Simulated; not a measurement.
# What a change does: single-point calculation on W

System: W (1 atom in the cell).
Method of run 1: DFT PBEsol, scalar-relativistic, plane waves, PAW, no spin polarisation.

The structure derives from an entry of the Crystallography Open Database. Text and figures count atoms from 1; the logs count them from 0 in places.

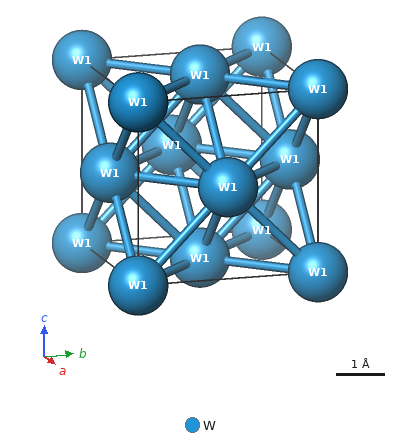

**Figure 1.** The input geometry (ball-and-stick view of the cell 4 times as large as that of the calculation, set on its symmetry axes, seen slightly off an axis; atoms are numbered from 1 in the order of the input).

### The input, run 1
```yaml
crystal:
  lattice:
    - [0.0, 1.9989957667, 1.9989957667]
    - [1.9989957667, 0.0, 1.9989957667]
    - [1.9989957667, 1.9989957667, 0.0]
  atoms:
    - { symbol: W, position: [0.0, 0.0, 0.0] }
basis:
  ecutwfc: 420
kpoints:
  mp_grid: { grid: [26, 26, 26] }
hamiltonian:
  xc: pbesol
scf:
  occupations: { method: gaussian, width: 0.15 }
output:
  forces: true
  stress: true
  eigenvalues: true
```

Launched with:
```bash
dft run input.yaml --threads 1 --pin off --max-ram 2560MiB --backend cpu --events-out ev --progress --plain --runs-dir out
```

Hardware: 1 thread of Intel Xeon (Sapphire Rapids), 32 GiB of memory available, shared host.

### Output, shortened to warnings, some set-up lines, iterations and results (run 1)
```
Basis set: ecut = 420 eV, 331 PW (Γ), exchange–correlation on 40×40×40 points (8 copies of the dense FFT grid, shifted against one another)
Symmetry: 48 space group operations
k-points: 511 of 17576
Initial density: superposition of atomic densities (neutral atoms: chi_scale 0, normalization atom), corrected by the library's trained network
[...]
SCF iter   1: F=—  HF=-10256.077690 eV  |F-HF|=—  |Δ(HF+E_count)|=         —  Δρ=3.45e-3  dr2=1.28e-3  ethr=1.77e-3  ⟨swp⟩=5.0  Hψ=30403  notcnv=0
SCF iter   2: F=—  HF=-10256.077034 eV  |F-HF|=—  |Δ(HF+E_count)|=   6.56e-4  Δρ=1.43e-3  dr2=1.23e-4  ethr=9.14e-6  ⟨swp⟩=1.6  Hψ=10374  notcnv=0
SCF iter   3: F=—  HF=-10256.077059 eV  |F-HF|=—  |Δ(HF+E_count)|=   2.44e-5  Δρ=3.75e-4  dr2=6.24e-6  ethr=8.80e-7  ⟨swp⟩=1.4  Hψ=6141  notcnv=0
SCF iter   4: F=—  HF=-10256.077059 eV  |F-HF|=—  |Δ(HF+E_count)|=   9.87e-7  Δρ=2.09e-5  dr2=2.10e-8  ethr=4.46e-8  ⟨swp⟩=1.7  Hψ=7583  notcnv=0
SCF iter   5: F=-10256.077059 eV  HF=-10256.077059 eV  |F-HF|=2.00e-9  |Δ(HF+E_count)|=   4.15e-9  Δρ=5.37e-6  dr2=2.66e-9  ethr=1.50e-10  ⟨swp⟩=2.0  Hψ=9252  notcnv=0
SCF iter   6: F=-10256.077059 eV  HF=-10256.077059 eV  |F-HF|=9.64e-11  |Δ(HF+E_count)|=   1.08e-9  Δρ=1.22e-6  dr2=1.36e-10  ethr=1.90e-11  ⟨swp⟩=1.4  Hψ=17556  notcnv=0
SCF 1 converged in 6 iterations: F = -10256.077059 eV  dr2 = 1.36e-10
SCF converged after 6 iterations
Free energy (F): -10256.077059 eV
Harris-Foulkes:  -10256.077059 eV  (|F-HF|=9.64e-11)
Internal energy: -10256.063103 eV  (E = F + TS)
E sigma→0 (E₀):  -10256.070081 eV
Entropy (-TS):   -0.013956 eV (-13.956 meV/atom)
Fermi energy:    21.775404 eV
--- Per-component energies (eV) ---
  E_band       = -84.829178
  E_kinetic    = 450.336326
  E_local      = -608.221089  (includes V_loc(G=0)·N_el)
  E_nonlocal   = 3.526966
  E_hartree    = 217.559376
  E_xc         = -265.054195
  E_vxc        = -238.431480  (∫ρ·V_xc dr)
  E_paw        = -8436.120106  (= ΣΔE_a)
  E_vpaw       = -127.158880  (= ΣTr[D̂ρ^β])
  E_aug_tail   = -0.000075  (compensation charges beyond the density's cutoff)
  E_ewald      = -1618.312098
  E_core_change = 0.221792  (= ΣΔE_core)
  E_smearing   = -0.013956  (= −TS)
  E_closure    = -0.000000  (closes the sum)
  Σ components = -10256.077059   (vs F -10256.077059, Δ=0.00e0)
--- Forces (eV/Å), atoms counted from 1 ---
  atom   1  W     -0.00000000    -0.00000000     0.00000000
  max |Σ_I F_I| component: 2.38e-31 eV/Å
--- Stress (GPa, compression-positive) ---
       -0.061728       0.000000       0.000000
        0.000000      -0.061728       0.000000
        0.000000      -0.000000      -0.061728
  P = ⅓ Tr σ = -0.0617 GPa (-0.617 kbar)
```

For run 2 the input was changed thus:
```diff
-  mp_grid: { grid: [26, 26, 26] }
+  mp_grid: { grid: [39, 39, 39] }
+  hubbard: { sites: [{ species: W, l: d, u_eff: 5.0 }], double_counting: fll }
```

What does this change do to the results?

The total energies belong to different models, so their difference says nothing on which is more stable or more accurate. The pressure goes from −0.06 to 0.77 GPa. The number of SCF iterations is the same. The irreducible k-points go from 511 to 1540. On the same kind of shared host run 2 took about 9.8 times as long.

### Output, shortened to warnings, some set-up lines, iterations and results (run 2)
```
Basis set: ecut = 420 eV, 331 PW (Γ), exchange–correlation on 40×40×40 points (8 copies of the dense FFT grid, shifted against one another)
Symmetry: 48 space group operations
k-points: 1540 of 59319
Initial density: superposition of atomic densities (chi_scale 0.1, normalization cell)
[...]
SCF iter   1: F=—  HF=-10249.805479 eV  |F-HF|=—  |Δ(HF+E_count)|=         —  Δρ=6.32e-2  dr2=5.78e-1  ethr=3.10e-3  ⟨swp⟩=5.1  Hψ=90351  notcnv=0
SCF iter   2: F=—  HF=-10249.807623 eV  |F-HF|=—  |Δ(HF+E_count)|=   2.14e-3  Δρ=2.13e-2  dr2=2.96e-2  ethr=3.10e-3  ⟨swp⟩=2.9  Hψ=42530  notcnv=0  defer=71
SCF iter   3: F=—  HF=-10249.910396 eV  |F-HF|=—  |Δ(HF+E_count)|=   1.03e-1  Δρ=6.75e-3  dr2=2.29e-3  ethr=2.11e-4  ⟨swp⟩=1.1  Hψ=17078  notcnv=0  defer=71
SCF iter   4: F=—  HF=-10249.926708 eV  |F-HF|=—  |Δ(HF+E_count)|=   1.63e-2  Δρ=1.47e-3  dr2=9.71e-5  ethr=1.64e-5  ⟨swp⟩=1.8  Hψ=23939  notcnv=0  defer=71
SCF iter   5: F=—  HF=-10249.927118 eV  |F-HF|=—  |Δ(HF+E_count)|=   4.10e-4  Δρ=1.53e-4  dr2=2.40e-6  ethr=6.93e-7  ⟨swp⟩=1.8  Hψ=22994  notcnv=0  defer=71
SCF iter   6: F=-10249.927121 eV  HF=-10249.927121 eV  |F-HF|=2.93e-10  |Δ(HF+E_count)|=   3.47e-6  Δρ=4.51e-6  dr2=1.89e-9  ethr=7.14e-10  ⟨swp⟩=3.9  Hψ=79931  notcnv=0
SCF 1 converged in 6 iterations: F = -10249.927121 eV  dr2 = 1.89e-9
SCF converged after 6 iterations
Free energy (F): -10249.927121 eV
Harris-Foulkes:  -10249.927121 eV  (|F-HF|=2.93e-10)
Internal energy: -10249.914696 eV  (E = F + TS)
E sigma→0 (E₀):  -10249.920909 eV
Entropy (-TS):   -0.012425 eV (-12.425 meV/atom)
Fermi energy:    21.710078 eV
--- Per-component energies (eV) ---
  E_band       = -84.966692
  E_kinetic    = 450.559901
  E_local      = -608.517733  (includes V_loc(G=0)·N_el)
  E_nonlocal   = 3.510700
  E_hartree    = 217.770460
  E_xc         = -265.094873
  E_vxc        = -238.478929  (∫ρ·V_xc dr)
  E_hubbard    = 6.104720  (on-site DFT+U / exact-exchange correction)
  E_vhub       = -0.368574  (the Hubbard potential's part of the band-sum identity)
  E_paw        = -8436.157489  (= ΣΔE_a)
  E_vpaw       = -127.212409  (= ΣTr[D̂ρ^β])
  E_aug_tail   = -0.000075  (compensation charges beyond the density's cutoff)
  E_ewald      = -1618.312098
  E_core_change = 0.221792  (= ΣΔE_core)
  E_smearing   = -0.012425  (= −TS)
  E_closure    = 0.000000  (closes the sum)
  Σ components = -10249.927121   (vs F -10249.927121, Δ=0.00e0)
--- Forces (eV/Å), atoms counted from 1 ---
  atom   1  W      0.00000000     0.00000000    -0.00000000
  max |Σ_I F_I| component: 8.22e-32 eV/Å
--- Stress (GPa, compression-positive) ---
        0.774581       0.000000       0.000000
       -0.000000       0.774581       0.000000
        0.000000       0.000000       0.774581
  P = ⅓ Tr σ = 0.7746 GPa (7.746 kbar)
Occupation matrices written to [file]
```

### The two runs side by side

| quantity | run 1 | run 2 |
| --- | --- | --- |
| outcome | converged | converged |
| free energy per atom (eV) | −10256.0771 | −10249.9271 |
| energy per atom, smearing taken to zero (eV) | −10256.0701 | −10249.9209 |
| gap on the mesh (eV) | 0.00 | 0.00 |
| pressure (GPa) | −0.06 | 0.77 |
| largest force (eV/Å) | 0.000 | 0.000 |
| SCF iterations | 6 | 6 |
| irreducible k-points | 511 | 1540 |
| plane waves at Γ | 331 | 331 |
| wall time (shared host) | 2.7 s | 26 s |

For both runs: Spin–orbit coupling is left out, which matters for W.
